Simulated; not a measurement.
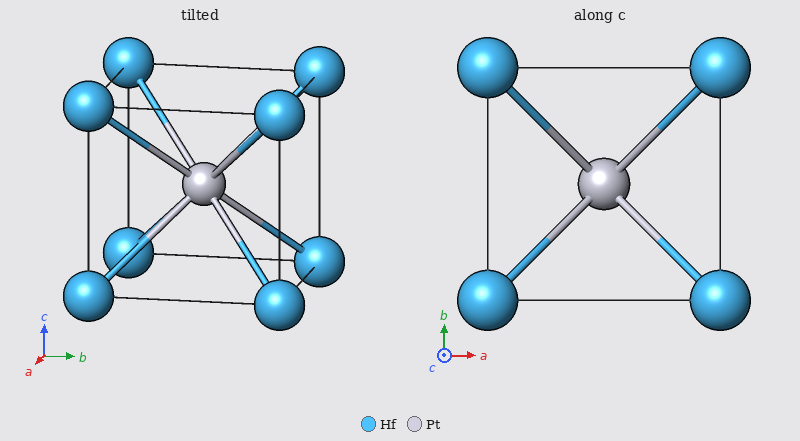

Ball-and-stick drawing of the structure, looking slightly off an axis and along the c axis. Thin lines show the conventional unit cell, with boundary atoms drawn in all their periodic places. Cell: a = 3.33 Å, b = 3.33 Å, c = 3.33 Å, α = 90.00°, β = 90.00°, γ = 90.00°.

The structure was taken from a structure as deposited in the Crystallography Open Database. Earlier steps of the study may have refined or changed the cell and positions. It was the input of a calculation with the program.

> Give a description of the structure.

The solid is HfPt. It is primitive cubic, space group Pm-3m (No. 221). Prototype: caesium chloride (CsCl, B2) type. With Z = 1, the cell contains 1 Hf, 1 Pt. Hf is coordinated by eight Pt in a cubic arrangement at about 2.9 Å. Pt is linked to eight Hf in a cubic arrangement at about 2.9 Å. Not all metal-metal contacts are counted. The bonds build a three-dimensional framework.

Electronic-structure method: DFT PBE, scalar-relativistic, plane waves, PAW. Parameters: a kinetic-energy cutoff of 420 eV, a 12×12×12 mesh of k-points, Gaussian smearing of 0.1 eV, no spin polarisation.

> Is the electronic structure metallic or gapped?

A metal: bands cross the Fermi level.

> How charged are the atoms, by the Bader scheme?

Hf +1.66 e; Pt -1.66 e.

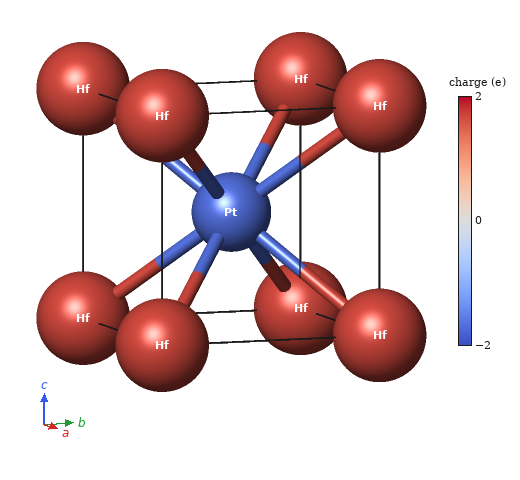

The atoms coloured by those charges. The run's cell of 2 atoms is drawn.

> Is the structure in equilibrium?

Yes. All forces vanish to within 0.01 eV/Å. The pressure is 0.0 GPa, close to zero.

Cost: a run of the PBE single point behind this (2 atoms in its input) took 17 s on one thread (processor not recorded). The program was a development build.
